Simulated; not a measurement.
## Run report: Ta$_{2}$C, geometry relaxation (part 1 of 2)

System: Ta$_{2}$C (3 atoms in the cell).
Method: DFT PBE, scalar-relativistic, plane waves, PAW, no spin polarisation.

The structure derives from an entry of the Crystallography Open Database. Figures and captions count atoms from 1; the log counts them from 0 in places.

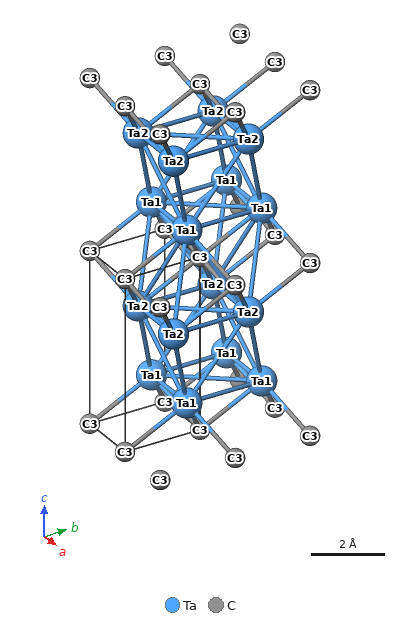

*The starting structure (ball-and-stick view of the cell of the calculation, repeated 2 × 2 × 2, seen slightly off an axis; atoms are numbered from 1 in the order of the input). An atom can appear more than once, as a periodic image.*

Near neighbours in the periodic cell (some may lie outside the picture): Ta has 3 C at 2.18 Å and 12 Ta at 3.04 to 3.11 Å; C has 6 Ta at 2.18 Å.

Results in brief

| quantity | value |
| --- | --- |
| outcome | converged |
| space group (tolerance 0.01 Å) | P-3m1 (164) |
| electrons treated | 30 |
| free energy | −20117.2987 eV |
| Fermi energy | 18.254 eV |
| gap on the k-point mesh | none (metallic) |
| pressure | 0.03 GPa |
| final volume | 41.87 Å³ |
| largest force (length of the vector) at the end | 0.002 eV/Å |
| final cell | a = 3.122 Å, b = 3.122 Å, c = 4.962 Å, α = 90.00°, β = 90.00°, γ = 120.00° |
| hardware | 8 threads of Arm Neoverse V1, 24 GiB of memory available, shared host |
| wall time | 7.4 s (CPU time 53 s) |
| peak memory | 0.49 GiB |

Remarks

Spin–orbit coupling is left out, which matters for Ta.

Input file
```yaml
crystal:
  lattice:
    - [3.1059007065, 0.0, 0.0]
    - [-1.5529503532, 2.6897889134, 0.0]
    - [0.0, 0.0, 4.9463999539]
  atoms:
    - { symbol: Ta, position: [0.3333333333, 0.6666666667, 0.25201] }
    - { symbol: Ta, position: [0.6666666667, 0.3333333333, 0.74799] }
    - { symbol: C, position: [0.0, 0.0, 0.0] }
basis:
  ecutwfc: 420
kpoints:
  mp_grid: { grid: [15, 15, 8] }
hamiltonian:
  xc: pbe
scf:
  occupations: { method: gaussian, width: 0.1 }
output:
  forces: true
  stress: true
  eigenvalues: true
relax:
  adjacent_minimum: "off"
  f_tol: 0.005
  max_steps: 80
  cell: { stress_tol: 0.05 }
```

Run as:
```bash
dft run input.yaml --threads 8 --pin off --max-ram 15360MiB --backend cpu --events-out ev --progress --plain --runs-dir out
```

The program's output
```
Engine: dft, aarch64-unknown-linux-gnu
Pseudopotentials: kind: paw
Pseudopotential: Ta, paw, valence charge 13, recommended cutoff 420 eV (normal), Ta.paw
Pseudopotential: C, paw, valence charge 4, recommended cutoff 420 eV (normal), C.paw
Functional definition: PBE
  parameter kappa = 0.804
  parameter beta = 0.06672455060314922
  exchange = pbe_x(kappa = kappa, mu = beta*pi^2/3)
  correlation = pbe_c(beta = beta)
Crystal: 3 atoms, lattice volume = 41.323 Å³
Basis set: ecut = 420 eV, 809 PW (Γ), exchange–correlation on 48×48×72 points (8 copies of the dense FFT grid, shifted against one another)
Bands: 19, of which v1, the nominal top of the filled ones, is band 15 counted from 1 (14 counted from 0)
Symmetry: 12 space group operations
Space group: P-3m1 (ITA 164), of the structure as read, at distance tolerance 3.5e-5 Å
k-points: 192 of 1800
Non-local potential: Ta, projectors of the file, l = 0: 3, l = 1: 2, l = 2: 2, l = 3: 1
Non-local potential: C, projectors of the file, l = 0: 2, l = 1: 2, l = 2: 1
PAW form: soft (Blöchl's): semilocal exchange-correlation on the pseudo side does not see the compensation charge
PAW one-centre angular grid: Ta, 590 points (default); XC on 64 Gauss nodes
PAW one-centre angular grid: C, 110 points (default); XC on 64 Gauss nodes
Initial density: superposition of atomic densities (neutral atoms: chi_scale 0, normalization atom), corrected by the library's trained network
Initial wavefunctions: pseudopotential atomic-orbital guess
Functional: x = pbe(κ = 0.804, μ = 0.2195149727645171), c = pbe(β = 0.06672455060314922)
SCF iter   1: F=—  HF=-20117.297892 eV  |F-HF|=—  |Δ(HF+E_count)|=         —  Δρ=8.24e-3  dr2=2.85e-2  ethr=1.77e-3  ⟨swp⟩=5.1  Hψ=16724  notcnv=0
preconditioner: auto → Kerker (q_TF=auto, 2.586 Å⁻¹)  [metal: Δε(μ)=0.053 eV  Ē_g=7.203 eV  σ=0.100 eV  W_gap=0.27  n_scr=10 (ndim 8)  ℏωp=21.6 eV  f_vac=0.000  D(μ)=0.57/eV (n_scr^D=2)]
SCF iter   2: F=—  HF=-20117.291814 eV  |F-HF|=—  |Δ(HF+E_count)|=   6.08e-3  Δρ=3.76e-3  dr2=4.91e-3  ethr=9.49e-5  ⟨swp⟩=1.1  Hψ=5219  notcnv=0
SCF iter   3: F=—  HF=-20117.290909 eV  |F-HF|=—  |Δ(HF+E_count)|=   9.04e-4  Δρ=1.32e-3  dr2=7.55e-4  ethr=1.64e-5  ⟨swp⟩=2.1  Hψ=4125  notcnv=0
SCF iter   4: F=—  HF=-20117.290745 eV  |F-HF|=—  |Δ(HF+E_count)|=   1.64e-4  Δρ=1.51e-4  dr2=1.07e-5  ethr=2.52e-6  ⟨swp⟩=2.0  Hψ=4249  notcnv=0
SCF iter   5: F=—  HF=-20117.290743 eV  |F-HF|=—  |Δ(HF+E_count)|=   2.42e-6  Δρ=3.78e-5  dr2=5.23e-7  ethr=3.57e-8  ⟨swp⟩=2.0  Hψ=4874  notcnv=0
SCF iter   6: F=-20117.290743 eV  HF=-20117.290743 eV  |F-HF|=2.36e-9  |Δ(HF+E_count)|=   1.05e-7  Δρ=5.74e-6  dr2=1.11e-8  ethr=3.33e-10  ⟨swp⟩=5.9  Hψ=16249  notcnv=0
SCF 1 converged in 6 iterations: F = -20117.290743 eV  dr2 = 1.11e-8
  greatest PAW one-centre occupation: 0.999 electrons in one spin orbital (limit 2), on the Ta atom at site 1 (counted from 0), in its partial waves of l = 0
relax step   1: F+E_penalty+E_count = -20117.29074285 eV  Δ(F+E_penalty+E_count) = +0.000e0 eV  max|allowed force component| = 2.438e-1 eV/Å  Δτ_max = 0.0000 Å  P = +4.017 GPa  Ω = 41.323 Å³  (6 SCF iters, dr2 threshold 1.00e-7 eV, accepted)
Crystal: 3 atoms, lattice volume = 42.837 Å³
Basis set: ecut = 420 eV, 833 PW (Γ), exchange–correlation on 48×48×72 points (8 copies of the dense FFT grid, shifted against one another)
Initial density: handed on by an earlier stage of this run
Initial wavefunctions: those handed on with the density
iter 1 solved again at ethr=2.12e-5 eV; its pass at ethr=3.10e-3 eV (dr2=6.37e-3 eV) is discarded
SCF iter   1: F=—  HF=-20117.277806 eV  |F-HF|=—  |Δ(HF+E_count)|=         —  Δρ=3.87e-3  dr2=6.66e-3  ethr=2.12e-5  ⟨swp⟩=1.0  Hψ=23003  notcnv=0
preconditioner: auto → Kerker (q_TF=auto, 2.571 Å⁻¹)  [metal: Δε(μ)=0.007 eV  Ē_g=6.977 eV  σ=0.100 eV  W_gap=0.04  n_scr=10 (ndim 8)  ℏωp=21.2 eV  f_vac=0.000  D(μ)=0.71/eV (n_scr^D=2)]
SCF iter   2: F=—  HF=-20117.276418 eV  |F-HF|=—  |Δ(HF+E_count)|=   1.39e-3  Δρ=1.64e-3  dr2=1.36e-3  ethr=2.12e-5  ⟨swp⟩=2.0  Hψ=4481  notcnv=0
SCF iter   3: F=—  HF=-20117.276151 eV  |F-HF|=—  |Δ(HF+E_count)|=   2.67e-4  Δρ=5.27e-4  dr2=2.47e-4  ethr=4.53e-6  ⟨swp⟩=2.0  Hψ=4483  notcnv=0
SCF iter   4: F=—  HF=-20117.276102 eV  |F-HF|=—  |Δ(HF+E_count)|=   4.87e-5  Δρ=7.87e-5  dr2=5.72e-6  ethr=8.25e-7  ⟨swp⟩=2.0  Hψ=4798  notcnv=0
SCF iter   5: F=-20117.276101 eV  HF=-20117.276101 eV  |F-HF|=6.20e-8  |Δ(HF+E_count)|=   1.44e-6  Δρ=1.69e-5  dr2=1.30e-7  ethr=1.00e-9  ⟨swp⟩=4.5  Hψ=18650  notcnv=0
SCF 2 converged in 5 iterations: F = -20117.276101 eV  dr2 = 1.30e-7
relax step   2: F+E_penalty+E_count = -20117.27610078 eV  Δ(F+E_penalty+E_count) = +1.464e-2 eV  max|allowed force component| = 3.098e-1 eV/Å  Δτ_max = 0.0130 Å  P = -4.913 GPa  Ω = 42.837 Å³  energy of the carried Pulay correction = -1.773e-3 eV  (5 SCF iters, dr2 threshold 3.00e-7 eV, rejected (line search))
Crystal: 3 atoms, lattice volume = 41.881 Å³
iter 1 solved again at ethr=1.03e-5 eV; its pass at ethr=3.10e-3 eV (dr2=3.09e-3 eV) is discarded
SCF iter   1: F=—  HF=-20117.298596 eV  |F-HF|=—  |Δ(HF+E_count)|=         —  Δρ=2.29e-3  dr2=3.02e-3  ethr=1.03e-5  ⟨swp⟩=1.8  Hψ=22505  notcnv=0
preconditioner: auto → Kerker (q_TF=auto, 2.581 Å⁻¹)  [metal: Δε(μ)=0.037 eV  Ē_g=7.083 eV  σ=0.100 eV  W_gap=0.21  n_scr=10 (ndim 8)  ℏωp=21.5 eV  f_vac=0.000  D(μ)=0.60/eV (n_scr^D=2)]
SCF iter   2: F=—  HF=-20117.298158 eV  |F-HF|=—  |Δ(HF+E_count)|=   4.38e-4  Δρ=1.30e-3  dr2=1.35e-3  ethr=1.01e-5  ⟨swp⟩=1.0  Hψ=3648  notcnv=0
SCF iter   3: F=—  HF=-20117.297837 eV  |F-HF|=—  |Δ(HF+E_count)|=   3.21e-4  Δρ=3.36e-4  dr2=8.39e-5  ethr=4.50e-6  ⟨swp⟩=2.0  Hψ=4632  notcnv=0
SCF iter   4: F=—  HF=-20117.297813 eV  |F-HF|=—  |Δ(HF+E_count)|=   2.45e-5  Δρ=1.06e-4  dr2=4.74e-6  ethr=2.80e-7  ⟨swp⟩=2.0  Hψ=4991  notcnv=0
SCF iter   5: F=—  HF=-20117.297811 eV  |F-HF|=—  |Δ(HF+E_count)|=   2.13e-6  Δρ=1.76e-5  dr2=1.46e-7  ethr=1.58e-8  ⟨swp⟩=2.0  Hψ=4817  notcnv=0
SCF iter   6: F=—  HF=-20117.297812 eV  |F-HF|=—  |Δ(HF+E_count)|=   8.21e-7  Δρ=3.85e-6  dr2=7.74e-9  ethr=4.87e-10  ⟨swp⟩=2.1  Hψ=4941  notcnv=0
SCF iter   7: F=—  HF=-20117.297812 eV  |F-HF|=—  |Δ(HF+E_count)|=   2.12e-9  Δρ=5.55e-7  dr2=1.41e-10  ethr=2.58e-11  ⟨swp⟩=2.0  Hψ=5101  notcnv=0
SCF iter   8: F=-20117.297812 eV  HF=-20117.297812 eV  |F-HF|=3.64e-12  |Δ(HF+E_count)|=  7.28e-12  Δρ=1.15e-7  dr2=4.17e-12  ethr=1.00e-12  ⟨swp⟩=6.0  Hψ=16630  notcnv=0
SCF 3 converged in 8 iterations: F = -20117.297812 eV  dr2 = 4.17e-12
relax step   3: F+E_penalty+E_count = -20117.29781155 eV  Δ(F+E_penalty+E_count) = -7.069e-3 eV  max|allowed force component| = 6.811e-2 eV/Å  Δτ_max = 0.0021 Å  P = +0.085 GPa  Ω = 41.881 Å³  energy of the carried Pulay correction = -6.612e-4 eV  (8 SCF iters, accepted)
Crystal: 3 atoms, lattice volume = 41.874 Å³
iter 1 solved again at ethr=5.53e-7 eV; its pass at ethr=3.10e-3 eV (dr2=1.66e-4 eV) is discarded
SCF iter   1: F=—  HF=-20117.298019 eV  |F-HF|=—  |Δ(HF+E_count)|=         —  Δρ=3.68e-4  dr2=1.60e-4  ethr=5.53e-7  ⟨swp⟩=2.1  Hψ=22002  notcnv=0
preconditioner: auto → Kerker (q_TF=auto, 2.581 Å⁻¹)  [metal: Δε(μ)=0.028 eV  Ē_g=7.079 eV  σ=0.100 eV  W_gap=0.15  n_scr=10 (ndim 8)  ℏωp=21.5 eV  f_vac=0.000  D(μ)=0.60/eV (n_scr^D=2)]
SCF iter   2: F=—  HF=-20117.297997 eV  |F-HF|=—  |Δ(HF+E_count)|=   2.20e-5  Δρ=1.68e-4  dr2=4.23e-5  ethr=5.33e-7  ⟨swp⟩=2.0  Hψ=4007  notcnv=0
SCF iter   3: F=—  HF=-20117.297987 eV  |F-HF|=—  |Δ(HF+E_count)|=   1.00e-5  Δρ=6.42e-5  dr2=7.70e-6  ethr=1.41e-7  ⟨swp⟩=2.1  Hψ=4482  notcnv=0
SCF iter   4: F=-20117.297985 eV  HF=-20117.297985 eV  |F-HF|=5.67e-8  |Δ(HF+E_count)|=   2.19e-6  Δρ=1.85e-5  dr2=1.10e-7  ethr=9.67e-10  ⟨swp⟩=4.5  Hψ=17587  notcnv=0
SCF 4 converged in 4 iterations: F = -20117.297985 eV  dr2 = 1.10e-7
relax step   4: F+E_penalty+E_count = -20117.29798495 eV  Δ(F+E_penalty+E_count) = -1.734e-4 eV  max|allowed force component| = 4.811e-3 eV/Å  Δτ_max = 0.0020 Å  P = -0.006 GPa  Ω = 41.874 Å³  energy of the carried Pulay correction = -6.532e-4 eV  (4 SCF iters, dr2 threshold 2.90e-7 eV, accepted)
Crystal: 3 atoms, lattice volume = 41.871 Å³
iter 1 solved again at ethr=3.48e-9 eV; its pass at ethr=3.10e-3 eV (dr2=1.04e-6 eV) is discarded
SCF iter   1: F=—  HF=-20117.297996 eV  |F-HF|=—  |Δ(HF+E_count)|=         —  Δρ=4.93e-5  dr2=1.28e-6  ethr=3.48e-9  ⟨swp⟩=3.2  Hψ=23559  notcnv=0
preconditioner: auto → Kerker (q_TF=auto, 2.581 Å⁻¹)  [metal: Δε(μ)=0.033 eV  Ē_g=7.081 eV  σ=0.100 eV  W_gap=0.19  n_scr=10 (ndim 8)  ℏωp=21.5 eV  f_vac=0.000  D(μ)=0.60/eV (n_scr^D=2)]
SCF iter   2: F=—  HF=-20117.297997 eV  |F-HF|=—  |Δ(HF+E_count)|=   6.64e-7  Δρ=2.79e-5  dr2=4.46e-7  ethr=3.48e-9  ⟨swp⟩=1.0  Hψ=3663  notcnv=0
SCF iter   3: F=—  HF=-20117.297997 eV  |F-HF|=—  |Δ(HF+E_count)|=   1.25e-7  Δρ=5.83e-6  dr2=4.03e-8  ethr=1.49e-9  ⟨swp⟩=2.1  Hψ=4306  notcnv=0
SCF iter   4: F=-20117.297997 eV  HF=-20117.297997 eV  |F-HF|=2.78e-9  |Δ(HF+E_count)|=   8.35e-9  Δρ=2.37e-6  dr2=3.88e-9  ethr=1.10e-10  ⟨swp⟩=4.2  Hψ=11588  notcnv=0
SCF 5 converged in 4 iterations: F = -20117.297997 eV  dr2 = 3.88e-9
relax step   5: F+E_penalty+E_count = -20117.29799653 eV  Δ(F+E_penalty+E_count) = -1.158e-5 eV  max|allowed force component| = 1.756e-3 eV/Å  Δτ_max = 0.0003 Å  P = +0.006 GPa  Ω = 41.871 Å³  energy of the carried Pulay correction = -6.488e-4 eV  (4 SCF iters, dr2 threshold 3.29e-8 eV, accepted)
Initial wavefunctions: pseudopotential atomic-orbital guess (no wavefunctions were taken with the density)
iter 1 solved again at ethr=1.43e-7 eV; its pass at ethr=3.10e-3 eV (dr2=4.28e-5 eV) is discarded
SCF iter   1: F=—  HF=-20117.298647 eV  |F-HF|=—  |Δ(HF+E_count)|=         —  Δρ=1.83e-4  dr2=4.30e-7  ethr=1.43e-7  ⟨swp⟩=3.4  Hψ=25172  notcnv=0
preconditioner: auto → Kerker (q_TF=auto, 2.581 Å⁻¹)  [metal: Δε(μ)=0.034 eV  Ē_g=7.081 eV  σ=0.100 eV  W_gap=0.19  n_scr=10 (ndim 8)  ℏωp=21.5 eV  f_vac=0.000  D(μ)=0.60/eV (n_scr^D=2)]
SCF iter   2: F=—  HF=-20117.298668 eV  |F-HF|=—  |Δ(HF+E_count)|=   2.09e-5  Δρ=9.33e-5  dr2=1.05e-7  ethr=1.43e-9  ⟨swp⟩=2.0  Hψ=4946  notcnv=0
SCF iter   3: F=—  HF=-20117.298675 eV  |F-HF|=—  |Δ(HF+E_count)|=   7.07e-6  Δρ=3.95e-6  dr2=6.88e-10  ethr=3.51e-10  ⟨swp⟩=2.0  Hψ=4700  notcnv=0
SCF iter   4: F=—  HF=-20117.298675 eV  |F-HF|=—  |Δ(HF+E_count)|=   9.59e-9  Δρ=5.90e-7  dr2=1.09e-10  ethr=1.00e-12  ⟨swp⟩=7.4  Hψ=19093  notcnv=0
SCF iter   5: F=-20117.298675 eV  HF=-20117.298675 eV  |F-HF|=1.82e-11  |Δ(HF+E_count)|=  1.35e-10  Δρ=7.52e-8  dr2=4.28e-12  ethr=1.00e-12  ⟨swp⟩=6.0  Hψ=15417  notcnv=0
SCF 6 converged in 5 iterations: F = -20117.298675 eV  dr2 = 4.28e-12
relax step   6: F+E_penalty+E_count = -20117.29867503 eV  Δ(F+E_penalty+E_count) = -6.785e-4 eV  max|allowed force component| = 1.942e-3 eV/Å  Δτ_max = 0.0000 Å  P = +0.027 GPa  Ω = 41.871 Å³  stress off target by 4.59e-2 GPa  SCF on the basis re-selected at this cell (its energy is not comparable with the rows above)  (5 SCF iters)
```
